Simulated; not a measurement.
Single-point calculation of Ba₇Ti₈O₂₄ (part 1 of 2)

The run: single-point calculation of Ba₇Ti₈O₂₄ (defect cell, 39 atoms in the cell). Method and program: DFT PBE, scalar-relativistic, plane waves, PAW, spin-polarised.

The structure derives from an entry of the Crystallography Open Database.

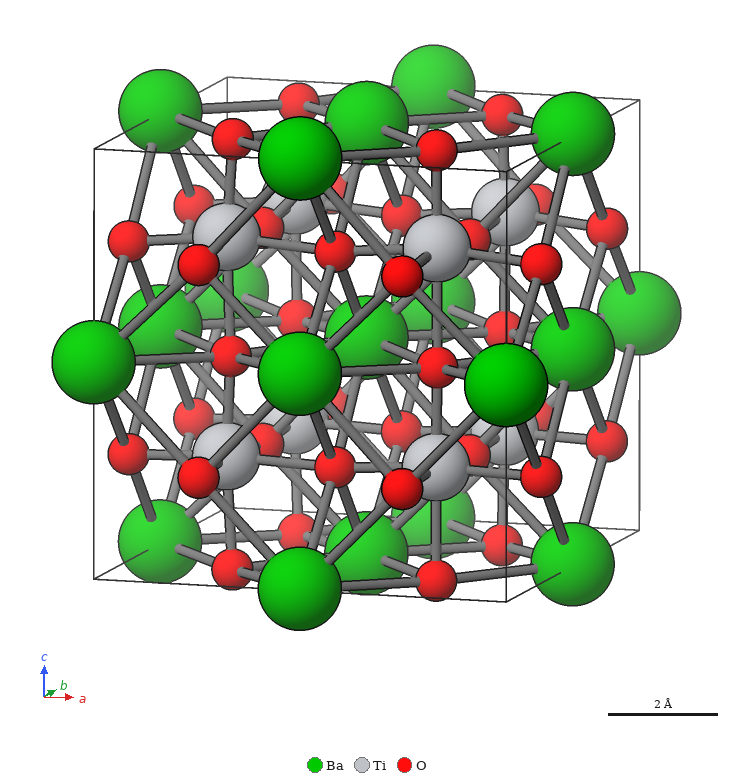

Fig. 1: The structure as given in the input (ball-and-stick view of the cell of the calculation, seen slightly off an axis). An atom can appear more than once, as a periodic image.

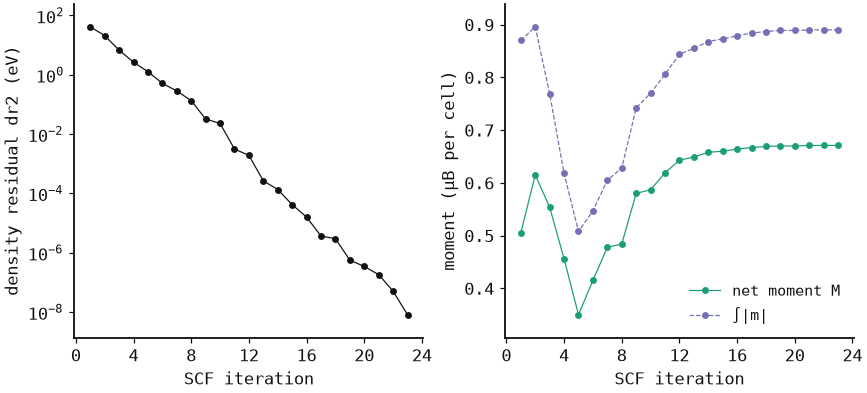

Fig. 2: Convergence of the self-consistent field: density residual dr2 and magnetic moment against the SCF iteration. The residual falls at every step. The net moment goes from 0.5 to 0.7 μB per cell.

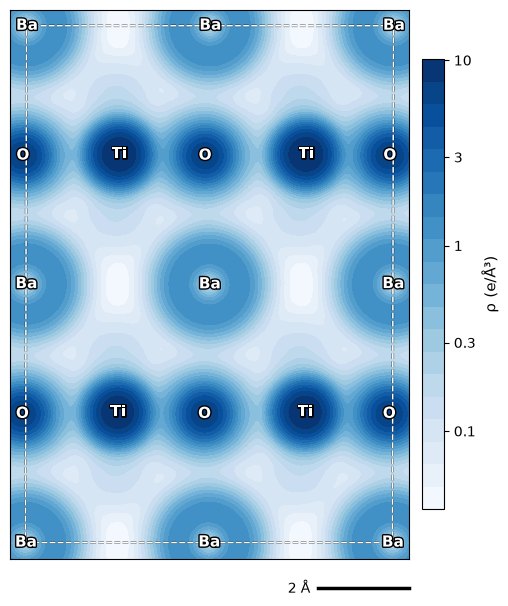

Fig. 3: Valence pseudo-density on the (11̄0) plane of the calculation cell. The section cuts through Ba, Ti and O sites. Ti–O (1.85 Å): the density is about 0.91 e/Å³ at the midpoint. Ti–O (1.91 Å): the density is about 0.8 e/Å³ at the midpoint. Ti–O (2.10 Å): the density is about 0.49 e/Å³ at the midpoint. Away from the nuclei the density in this plane falls to 0.04 e/Å³ at its lowest. The plotted fields are those of the smooth pseudo-waves, so they aren't physical inside the PAW spheres.

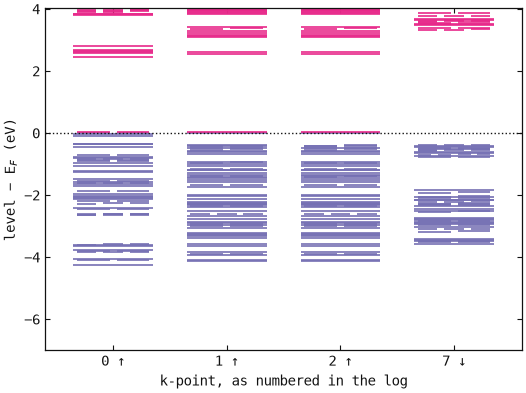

Fig. 4: Kohn–Sham levels near the Fermi level (dotted) at the few k-points that the log prints; levels within 0.02 eV of each other stand side by side. The system is metallic on the full mesh.

These pictures come from the run below.

### Input file
```yaml
crystal:
  lattice:
    - [7.971, 0.0, 0.0]
    - [0.0, 5.6738, 5.6903]
    - [0.0, -5.6738, 5.6903]
  atoms:
    - { symbol: Ba, position: [-0.0017058311, 0.0032559235, 0.503651672] }
    - { symbol: Ba, position: [-0.0016864422, 0.5031944637, 0.0037667565] }
    - { symbol: Ba, position: [-0.0011076898, 0.503010949, 0.5035181032] }
    - { symbol: Ba, position: [0.4986120799, 0.0032148295, 0.0036571395] }
    - { symbol: Ba, position: [0.498630006, 0.0021528121, 0.5034325435] }
    - { symbol: Ba, position: [0.4986115335, 0.5029144217, 0.0026623797] }
    - { symbol: Ba, position: [0.498165507, 0.5036006382, 0.5041125309] }
    - { symbol: Ti, position: [0.2384653599, 0.2555964286, 0.2559915641] }
    - { symbol: Ti, position: [0.2395155277, 0.2540072796, 0.765846094] }
    - { symbol: Ti, position: [0.239491099, 0.7654178416, 0.2544724893] }
    - { symbol: Ti, position: [0.2399743882, 0.7650281412, 0.7654518271] }
    - { symbol: Ti, position: [0.746770632, 0.2567605266, 0.2570183823] }
    - { symbol: Ti, position: [0.7489572199, 0.2547924343, 0.7663277689] }
    - { symbol: Ti, position: [0.7488673816, 0.7659003848, 0.2552075798] }
    - { symbol: Ti, position: [0.7505459544, 0.764931942, 0.7655046631] }
    - { symbol: O, position: [0.0039751214, 0.2489685271, 0.24947519], spin: 0.2 }
    - { symbol: O, position: [0.0038238112, 0.2493552919, 0.7435564107], spin: 0.2 }
    - { symbol: O, position: [0.0037742798, 0.7430960184, 0.249701463], spin: 0.2 }
    - { symbol: O, position: [0.0036296421, 0.7435001906, 0.7438793394] }
    - { symbol: O, position: [0.5062299862, 0.2453893407, 0.2458538833] }
    - { symbol: O, position: [0.5059503457, 0.2452257971, 0.7473992573] }
    - { symbol: O, position: [0.5058019065, 0.7467268419, 0.2457952317] }
    - { symbol: O, position: [0.5055665868, 0.7470916596, 0.7474256878] }
    - { symbol: O, position: [0.252230333, 0.2455853227, 0.4911598816] }
    - { symbol: O, position: [0.2556940841, 0.2497292261, 0.99470901], spin: 0.2 }
    - { symbol: O, position: [0.2518338294, 0.7474594468, 0.4911799316] }
    - { symbol: O, position: [0.2555113664, 0.7441897027, 0.9947541061], spin: 0.2 }
    - { symbol: O, position: [0.7530054776, 0.2457642854, 0.4912262546] }
    - { symbol: O, position: [0.7494878327, 0.2497144104, 0.9946763388], spin: 0.2 }
    - { symbol: O, position: [0.7532306076, 0.7472975532, 0.4912186888] }
    - { symbol: O, position: [0.7491626894, 0.743821472, 0.9946795089], spin: 0.2 }
    - { symbol: O, position: [0.2521522832, 0.4906889327, 0.2459965345] }
    - { symbol: O, position: [0.2519021551, 0.4906831608, 0.7480091262] }
    - { symbol: O, position: [0.2557230394, 0.9941357715, 0.2503577575], spin: 0.2 }
    - { symbol: O, position: [0.255473411, 0.9942259995, 0.7445988904], spin: 0.2 }
    - { symbol: O, position: [0.7530598251, 0.4907258289, 0.2462299729] }
    - { symbol: O, position: [0.7531711076, 0.4907078105, 0.7478690623] }
    - { symbol: O, position: [0.7494439083, 0.9941585452, 0.2502480906], spin: 0.2 }
    - { symbol: O, position: [0.7493200795, 0.9940935443, 0.7442753175], spin: 0.2 }
magnetization:
  spin_polarized: true
basis:
  ecutwfc: 420
  fft_grid_basis: typed
kpoints:
  mp_grid: { grid: [2, 2, 2] }
hamiltonian:
  xc: pbe
  pseudopotentials: { kind: paw }
scf:
  occupations: { method: gaussian, width: 0.05 }
output:
  forces: true
  stress: false
  eigenvalues: true
  bader: true
  write_density: true
  volumetric_format: npy
  populations: true
```

Launched with:
```bash
dft run input.yaml --threads 4 --pin off --max-ram 10240MiB --backend cpu --events-out ev --progress --plain --runs-dir out
```

### The program's output
```
Engine: dft, x86_64-unknown-linux-gnu
Pseudopotentials: kind: paw
Pseudopotential: Ba, paw, valence charge 10, recommended cutoff 420 eV (normal), Ba.paw
Pseudopotential: Ti, paw, valence charge 12, recommended cutoff 420 eV (normal), Ti.paw
Pseudopotential: O, paw, valence charge 6, recommended cutoff 420 eV (normal), O.paw
Functional definition: PBE
  parameter kappa = 0.804
  parameter beta = 0.06672455060314922
  exchange = pbe_x(kappa = kappa, mu = beta*pi^2/3)
  correlation = pbe_c(beta = beta)
Crystal: 39 atoms, lattice volume = 514.697 Å³
Basis set: ecut = 420 eV, 10019 PW (Γ), exchange–correlation on 108×108×108 points (8 copies of the dense FFT grid, shifted against one another)
Bands: 196, of which v1, the nominal top of the filled ones, is band 155 counted from 1 (154 counted from 0)
Symmetry: 1 space group operations
Space group: P1 (ITA 1), of the structure as read, at distance tolerance 8.0e-5 Å
Magnetic group: BNS 1.1 (UNI 1), of the structure as read, at distance tolerance 8.0e-5 Å
k-points: 8
Non-local potential: Ba, projectors of the file, l = 0: 3, l = 1: 2, l = 2: 2, l = 3: 2
Non-local potential: Ti, projectors of the file, l = 0: 3, l = 1: 2, l = 2: 3, l = 3: 1
Non-local potential: O, projectors of the file, l = 0: 2, l = 1: 2, l = 2: 1
PAW form: soft (Blöchl's): semilocal exchange-correlation on the pseudo side does not see the compensation charge
PAW one-centre angular grid: Ba, 194 points (default); XC on 64 Gauss nodes
PAW one-centre angular grid: Ti, 590 points (default); XC on 64 Gauss nodes
PAW one-centre angular grid: O, 110 points (default); XC on 64 Gauss nodes
Initial density: superposition of atomic densities (chi_scale 0.1, normalization cell, long waves kept (reshape's long-wave potential 0.19 eV rms))
Starting moments: Σ|m| = 2.2 μB on 11 of 39 sites
Initial wavefunctions: pseudopotential atomic-orbital guess
Functional: x = pbe(κ = 0.804, μ = 0.2195149727645171), c = pbe(β = 0.06672455060314922)
SCF iter   1: F=—  HF=-75316.038085 eV  |F-HF|=—  |Δ(HF+E_count)|=         —  Δρ=3.69e-2 (↑3.69e-2 ↓3.01e-2)  dr2=4.17e1  dr2_m=1.65e-1  M=0.505 μB ∫|m|=0.870 μB  β_m=0.30  ethr=3.10e-3  ⟨swp⟩=6.4  Hψ=13989  notcnv=0  defer=71
Mixer restart at iter 1: flushing history
preconditioner: auto → Kerker (q_TF=auto, 2.507 Å⁻¹)  [metal: Δε(μ)=0.021 eV  Ē_g=11.189 eV  σ=0.050 eV  W_gap=0.23  n_scr=146 (ndim 8)  ℏωp=24.9 eV  f_vac=0.013  D(μ)=11.01/eV (n_scr^D=80)]
spin=Collinear: Kerker preconditioning applied to the charge; magnetization (m = ρ↑ − ρ↓) channel mixes plain (no charge-response kernel on spin).
SCF iter   2: F=—  HF=-75310.966137 eV  |F-HF|=—  |Δ(HF+E_count)|=    5.07e0  Δρ=2.06e-2 (↑2.06e-2 ↓1.84e-2)  dr2=2.09e1  dr2_m=7.58e-2  M=0.615 μB ∫|m|=0.896 μB  β_m=0.48  ethr=3.10e-3  ⟨swp⟩=2.0  Hψ=4533  notcnv=0  defer=496
SCF iter   3: F=—  HF=-75316.961850 eV  |F-HF|=—  |Δ(HF+E_count)|=    6.00e0  Δρ=1.23e-2 (↑1.01e-2 ↓1.23e-2)  dr2=6.74e0  dr2_m=2.77e-2  M=0.554 μB ∫|m|=0.769 μB  β_m=0.74  ethr=3.10e-3  ⟨swp⟩=3.0  Hψ=4472  notcnv=0  defer=496
SCF iter   4: F=—  HF=-75319.269748 eV  |F-HF|=—  |Δ(HF+E_count)|=    2.31e0  Δρ=1.01e-2 (↑1.01e-2 ↓9.56e-3)  dr2=2.66e0  dr2_m=2.90e-3  M=0.456 μB ∫|m|=0.618 μB  β_m=0.67  ethr=2.18e-3  ⟨swp⟩=3.0  Hψ=5403  notcnv=0  defer=534
SCF iter   5: F=—  HF=-75318.807514 eV  |F-HF|=—  |Δ(HF+E_count)|=   4.62e-1  Δρ=6.39e-3 (↑6.39e-3 ↓5.58e-3)  dr2=1.27e0  dr2_m=5.29e-3  M=0.350 μB ∫|m|=0.508 μB  β_m=0.70  ethr=8.57e-4  ⟨swp⟩=3.3  Hψ=5043  notcnv=0  defer=534
SCF iter   6: F=—  HF=-75318.881595 eV  |F-HF|=—  |Δ(HF+E_count)|=   7.41e-2  Δρ=3.33e-3 (↑3.33e-3 ↓3.31e-3)  dr2=5.13e-1  dr2_m=5.81e-4  M=0.415 μB ∫|m|=0.547 μB  β_m=0.70  ethr=4.10e-4  ⟨swp⟩=2.4  Hψ=3856  notcnv=0  defer=534
SCF iter   7: F=—  HF=-75318.881100 eV  |F-HF|=—  |Δ(HF+E_count)|=   4.96e-4  Δρ=2.26e-3 (↑2.22e-3 ↓2.26e-3)  dr2=2.86e-1  dr2_m=5.95e-4  M=0.478 μB ∫|m|=0.605 μB  β_m=0.76  ethr=1.66e-4  ⟨swp⟩=2.6  Hψ=4418  notcnv=0  defer=523
SCF iter   8: F=—  HF=-75318.871192 eV  |F-HF|=—  |Δ(HF+E_count)|=   9.91e-3  Δρ=1.89e-3 (↑1.74e-3 ↓1.89e-3)  dr2=1.34e-1  dr2_m=1.54e-4  M=0.484 μB ∫|m|=0.628 μB  β_m=0.74  ethr=9.24e-5  ⟨swp⟩=2.1  Hψ=4299  notcnv=0  defer=523
SCF iter   9: F=—  HF=-75318.873658 eV  |F-HF|=—  |Δ(HF+E_count)|=   2.47e-3  Δρ=1.05e-3 (↑1.02e-3 ↓1.05e-3)  dr2=3.22e-2  dr2_m=3.05e-4  M=0.580 μB ∫|m|=0.742 μB  β_m=0.75  ethr=4.34e-5  ⟨swp⟩=2.0  Hψ=4557  notcnv=0  defer=523
SCF iter  10: F=—  HF=-75318.879401 eV  |F-HF|=—  |Δ(HF+E_count)|=   5.74e-3  Δρ=1.00e-3 (↑9.37e-4 ↓1.00e-3)  dr2=2.29e-2  dr2_m=5.46e-5  M=0.587 μB ∫|m|=0.770 μB  β_m=0.64  ethr=1.04e-5  ⟨swp⟩=2.1  Hψ=5238  notcnv=0  defer=520
SCF iter  11: F=—  HF=-75318.879572 eV  |F-HF|=—  |Δ(HF+E_count)|=   1.71e-4  Δρ=4.11e-4 (↑3.77e-4 ↓4.11e-4)  dr2=3.13e-3  dr2_m=8.94e-5  M=0.619 μB ∫|m|=0.806 μB  β_m=0.78  ethr=7.38e-6  ⟨swp⟩=2.1  Hψ=5236  notcnv=0  defer=520
SCF iter  12: F=—  HF=-75318.881359 eV  |F-HF|=—  |Δ(HF+E_count)|=   1.79e-3  Δρ=3.21e-4 (↑2.88e-4 ↓3.21e-4)  dr2=1.92e-3  dr2_m=3.36e-5  M=0.643 μB ∫|m|=0.844 μB  β_m=0.65  ethr=1.01e-6  ⟨swp⟩=2.0  Hψ=5307  notcnv=0  defer=520
SCF iter  13: F=—  HF=-75318.881437 eV  |F-HF|=—  |Δ(HF+E_count)|=   7.80e-5  Δρ=1.27e-4 (↑1.06e-4 ↓1.27e-4)  dr2=2.66e-4  dr2_m=1.61e-5  M=0.649 μB ∫|m|=0.855 μB  β_m=0.69  ethr=6.19e-7  ⟨swp⟩=2.0  Hψ=4460  notcnv=0  defer=520
SCF iter  14: F=—  HF=-75318.881568 eV  |F-HF|=—  |Δ(HF+E_count)|=   1.31e-4  Δρ=9.04e-5 (↑9.04e-5 ↓7.10e-5)  dr2=1.35e-4  dr2_m=1.01e-5  M=0.658 μB ∫|m|=0.868 μB  β_m=0.67  ethr=8.58e-8  ⟨swp⟩=2.0  Hψ=4513  notcnv=0  defer=520
SCF iter  15: F=—  HF=-75318.881574 eV  |F-HF|=—  |Δ(HF+E_count)|=   6.02e-6  Δρ=5.45e-5 (↑5.45e-5 ↓5.25e-5)  dr2=4.18e-5  dr2_m=4.33e-6  M=0.660 μB ∫|m|=0.873 μB  β_m=0.71  ethr=4.35e-8  ⟨swp⟩=2.0  Hψ=4400  notcnv=0  defer=520
SCF iter  16: F=—  HF=-75318.883452 eV  |F-HF|=—  |Δ(HF+E_count)|=   1.88e-3  Δρ=3.16e-5 (↑2.91e-5 ↓3.16e-5)  dr2=1.59e-5  dr2_m=1.57e-6  M=0.664 μB ∫|m|=0.879 μB  β_m=0.69  ethr=1.35e-8  ⟨swp⟩=2.1  Hψ=5619  notcnv=0  defer=520
SCF iter  17: F=—  HF=-75318.883453 eV  |F-HF|=—  |Δ(HF+E_count)|=   1.33e-6  Δρ=1.62e-5 (↑1.62e-5 ↓1.35e-5)  dr2=3.66e-6  dr2_m=5.09e-7  M=0.667 μB ∫|m|=0.884 μB  β_m=0.77  ethr=5.14e-9  ⟨swp⟩=2.0  Hψ=5070  notcnv=0  defer=520
SCF iter  18: F=—  HF=-75318.883454 eV  |F-HF|=—  |Δ(HF+E_count)|=   3.94e-7  Δρ=1.28e-5 (↑1.28e-5 ↓1.21e-5)  dr2=2.97e-6  dr2_m=1.60e-7  M=0.669 μB ∫|m|=0.887 μB  β_m=0.66  ethr=1.18e-9  ⟨swp⟩=2.0  Hψ=5459  notcnv=0  defer=520
SCF iter  19: F=—  HF=-75318.883453 eV  |F-HF|=—  |Δ(HF+E_count)|=   2.75e-7  Δρ=5.86e-6 (↑5.68e-6 ↓5.86e-6)  dr2=5.63e-7  dr2_m=4.54e-8  M=0.670 μB ∫|m|=0.889 μB  β_m=0.69  ethr=9.59e-10  ⟨swp⟩=2.0  Hψ=4620  notcnv=0  defer=520
SCF iter  20: F=—  HF=-75318.883453 eV  |F-HF|=—  |Δ(HF+E_count)|=   1.99e-8  Δρ=4.86e-6 (↑4.86e-6 ↓3.41e-6)  dr2=3.44e-7  dr2_m=2.33e-8  M=0.670 μB ∫|m|=0.889 μB  β_m=0.74  ethr=1.81e-10  ⟨swp⟩=2.0  Hψ=4540  notcnv=0  defer=520
SCF iter  21: F=—  HF=-75318.883453 eV  |F-HF|=—  |Δ(HF+E_count)|=   1.63e-8  Δρ=3.06e-6 (↑3.06e-6 ↓2.53e-6)  dr2=1.82e-7  dr2_m=8.24e-9  M=0.671 μB ∫|m|=0.890 μB  β_m=0.69  ethr=1.11e-10  ⟨swp⟩=2.0  Hψ=4253  notcnv=0  defer=520
SCF iter  22: F=—  HF=-75318.883453 eV  |F-HF|=—  |Δ(HF+E_count)|=   1.04e-8  Δρ=1.38e-6 (↑1.36e-6 ↓1.38e-6)  dr2=5.07e-8  dr2_m=1.34e-9  M=0.671 μB ∫|m|=0.890 μB  β_m=0.62  ethr=5.87e-11  ⟨swp⟩=2.0  Hψ=4649  notcnv=0  defer=520
SCF iter  23: F=-75318.883453 eV  HF=-75318.883453 eV  |F-HF|=3.96e-9  |Δ(HF+E_count)|=   1.28e-9  Δρ=5.92e-7 (↑5.71e-7 ↓5.92e-7)  dr2=8.10e-9  dr2_m=1.05e-10  M=0.671 μB ∫|m|=0.890 μB  ethr=1.64e-11  ⟨swp⟩=12.4  Hψ=18252  notcnv=0
SCF 1 converged in 23 iterations: F = -75318.883453 eV  dr2 = 8.10e-9
  greatest PAW one-centre occupation: 0.999 electrons in one spin orbital (limit 2), on the Ti atom at site 11 (counted from 0), in its partial waves of l = 0
SCF converged after 23 iterations
Magnetization: 0.6708 μB (155.3354 up, 154.6646 down)
Absolute magnetization: 0.8901 μB (∫|ρ↑−ρ↓|, with the PAW one-centre terms)
Spin contamination: 0.0056 ħ² per cell (⟨S²⟩ above its minimum at these occupations)
Per-site moments (μB) at R_I (Å): [(-0.0005636651122085925, 1.139359208648803), (-0.0005629369004210501, 1.1391771761389833), (-0.00051565831608552, 1.1287832011383612), (-0.0005765057698947703, 1.1372157068184183), (-0.0004967949310154152, 1.1308461558547551), (-0.0004974012331017094, 1.1309689732100523), (-0.0005858488079857682, 1.1429096769915619), (-0.0056011098059459054, 0.7716298001183232), (-0.006945922919701108, 0.7605662566842379), (-0.006912072721867819, 0.7600908982616907), (-0.007054086151073707, 0.764361285100125), (-0.005197627704263762, 0.7765208937676862), (-0.0066977630070725385, 0.7570476837953146), (-0.006688466806426813, 0.7567409446677694), (-0.0074211856475358854, 0.7626620183698827), (0.012729452007874885, 0.7716298001183232), (0.01942525151053625, 0.7786341571020855), (0.01923547260040479, 0.7787344498233172), (0.02167980572733413, 0.7836679265414421), (0.010314151550623527, 0.7926737426211489), (0.02077449438594585, 0.8021096135307638), (0.02063795679503656, 0.802345404151033), (0.03349548422711895, 0.8099019387752971), (0.028789572682031465, 0.7814343504958602), (0.029193334298794258, 0.7605662566842379), (0.042774439996268586, 0.7877431179240815), (0.02954242533837298, 0.7647093414753204), (0.026066413674189628, 0.7773490697478602), (0.028765938817329147, 0.7570476837953146), (0.03923218424960261, 0.7846854976415484), (0.031177631649632734, 0.7626735252126536), (0.028975285975665007, 0.7811667668298758), (0.04309331315280013, 0.7876172386413278), (0.029371368746953928, 0.7600908982616907), (0.029800569260409752, 0.764361285100125), (0.026040484387572192, 0.7765208937676862), (0.03933855934260093, 0.784324350048542), (0.029046278951930952, 0.7567409446677694), (0.031755703568417025, 0.7626620183698827)]
Free energy (F): -75318.883453 eV
Harris-Foulkes:  -75318.883453 eV  (|F-HF|=3.96e-9)
Internal energy: -75318.862640 eV  (E = F + TS)
E sigma→0 (E₀):  -75318.873047 eV
Entropy (-TS):   -0.020813 eV (-0.534 meV/atom)
Fermi energy:    9.105662 eV
--- Per-component energies (eV) ---
  E_band       = -1445.219401
  E_kinetic    = 7582.467931
  E_local      = -18031.094230  (includes V_loc(G=0)·N_el)
  E_nonlocal   = 1574.798039
  E_hartree    = 7044.388459
  E_xc         = -3756.100286
  E_vxc        = -4222.949954  (∫ρ·V_xc dr)
  E_paw        = -48731.028788  (= ΣΔE_a)
  E_vpaw       = -2437.277696  (= ΣTr[D̂ρ^β])
  E_aug_tail   = 0.058593  (compensation charges beyond the density's cutoff)
  E_ewald      = -21002.352359
  E_smearing   = -0.020813  (= −TS)
  E_closure    = -0.000000  (closes the sum)
  Σ components = -75318.883453   (vs F -75318.883453, Δ=0.00e0)
```

Cost: the run behind this (39 atoms in its input) took 1.7 min of wall time on 4 threads of Intel Xeon 6975P-C (Granite Rapids), with a peak memory of 3 GiB. The host was shared, so the time is rough. The program was a development build.
